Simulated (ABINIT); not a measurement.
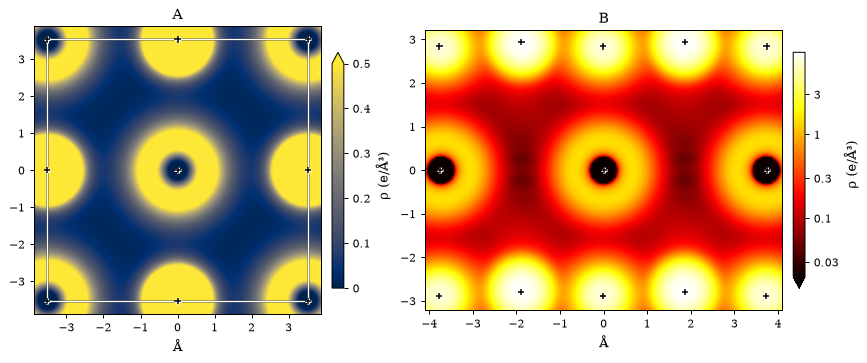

The valence electron density of 2 systems, each on a plane through atoms (crosses mark nuclei in the plane).

Theory: ABINIT, Kohn-Sham DFT of a periodic cell, PBE, JTH PAW PBE v2.0.

System 1: KI, the (100) plane of the conventional cell. Space group Fm-3m.

System 2: BaTiO$_{3}$, the (011) plane of the conventional cell. Space group P1; not relaxed (largest force 0.8 eV/Å); computed pressure about 19 GPa in this cell.

```xyz
5
Lattice="3.7289 -0.4219 0.0224 0.3164 -2.7537 2.5899 0.2845 -3.2755 -3.1101" Properties=species:S:1:pos:R:3 pbc="T T T"
Ba    0.3303   -2.7601    2.5776
Ti    2.1657   -3.2157   -0.1864
O     4.0237   -3.4457   -0.2729
O     2.3206   -4.5823    1.0367
O     2.0160   -1.6043    1.2790
```

**Match each panel to its system.**

Panel A is system 1, KI: the plane holds I and K. K–I (3.53 Å): ρ at the midpoint is about 0.08 e/Å³, with its minimum of 0.06 e/Å³ about 1.5 Å from K. Panel B is system 2, BaTiO$_{3}$: the plane holds Ba, Ti and O. Ti–O (1.87 Å): the density is about 0.89 e/Å³ at the midpoint.

Wall times: PBE band structure (2 atoms), 16 s; PBE single point (5 atoms), 79 s. They ran on 4 MPI ranks of Arm Neoverse V2. Launch command: `mpirun --bind-to none -np 4 abinit run.abi > log 2>&1`. This isn't a like-for-like benchmark. The hosts were shared, so the times are rough.
